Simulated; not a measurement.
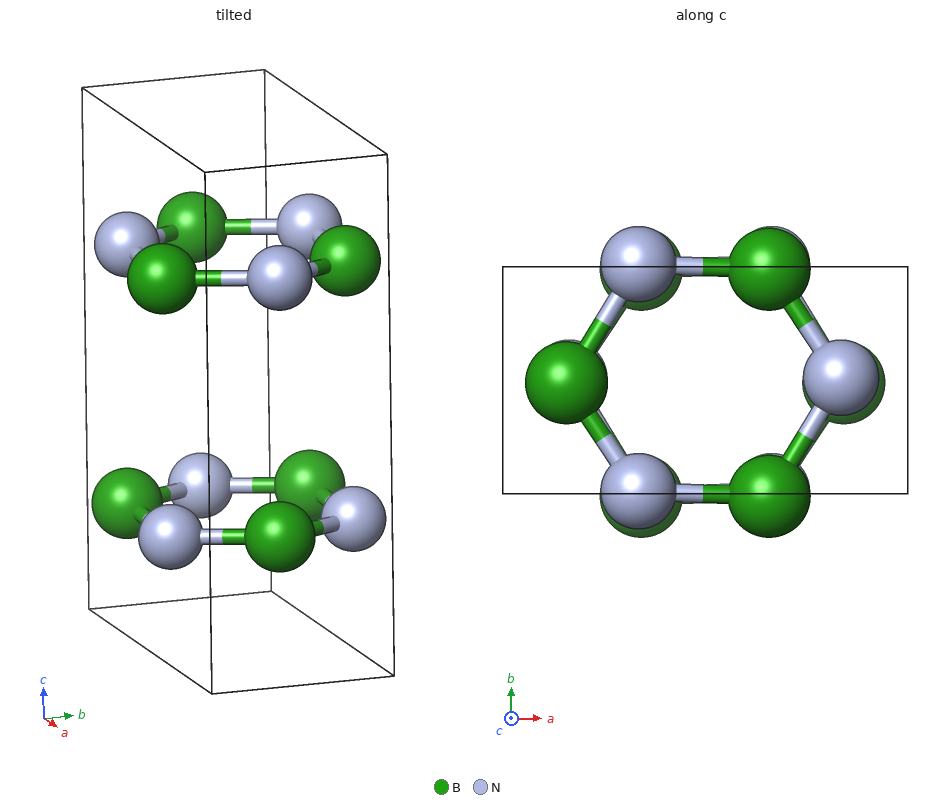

Ball-and-stick representation of a periodic structure, projected slightly off an axis and along the c axis. Atoms at the boundary of the conventional unit cell (the box) are drawn once for each face, edge or corner they touch.

Bonding distances used: B–N up to 1.80 Å (cut-off distances).

Q: Work out the formula from the picture.

A: BN. The cell holds 4 B, 4 N, counting shared atoms by their share.

Q: Which Bravais lattice does it have?

A: Base-centred monoclinic.

Q: Determine the space group.

A: C2 (No. 5), with B on 4c and N on 4c.

Q: Describe the connectivity.

A: The contacts within bonding distance build BN layers parallel to (001).

The initial geometry was a structure as deposited in the Crystallography Open Database. The cell was then strained or its atoms displaced on purpose. The program was used for an electronic-structure calculation on it.

At this level of theory the cell isn't at rest (compressed, at 31 GPa and force components up to 2.5 eV/Å), so its distances can differ from those at equilibrium, the more so the softer the solid.

Run time: the PBE single point behind this (4 atoms in its input) took 4.7 s on one thread (processor not recorded). Command: `dft run input.yaml --threads 1 --pin off --max-ram 1331MiB --backend cpu --events-out ev --progress --plain --runs-dir out`. The program was a development build.
